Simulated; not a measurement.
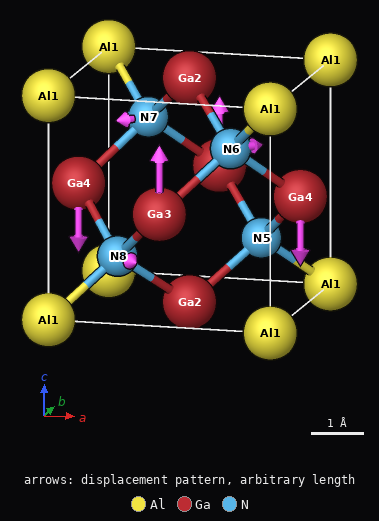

The lowest optical mode of a crystal of AlGa$_{3}$N$_{4}$, space group P-43m (No. 215), at the zone centre. The pink arrows are the displacements of the atoms (eigenvector over the root of the mass), of arbitrary overall length and sign. The picture is a ball-and-stick view of the cell of the calculation, seen slightly off an axis.

The calculation used DFT LDA, scalar-relativistic, plane waves, PAW. Set-up: plane-wave cutoff 420 eV; k-point mesh 6 × 6 × 6; occupations fixed; no spin polarisation.

Frequencies are those without the non-analytic (LO–TO) term.

Is this crystal at a minimum with respect to the drawn distortion?

Yes: this softest mode has a real frequency, and so have all others here. That speaks for this wave vector alone: the rest of the zone isn't judged here. This is the T₁ mode (triply degenerate; one member of the set is drawn) at 194 cm⁻¹, the lowest optical level, silent by symmetry (neither infrared- nor Raman-active). The Al atoms stay at rest; atoms of one kind move against one another, with no net shift of any sublattice; it mainly bends the Al–N, Ga–N bonds; the kinetic energy is shared as Ga 93 %, N 7 %.

Run time: the LDA phonon run behind this took 4.6 min (wall time) on 4 threads of Arm Neoverse V1, with a peak memory of 1.8 GiB. The command was `dft run input.yaml --threads 4 --pin off --max-ram 12288MiB --backend cpu --events-out ev --progress --plain --runs-dir out`. The host was shared, so the time is rough. The program was a development build.
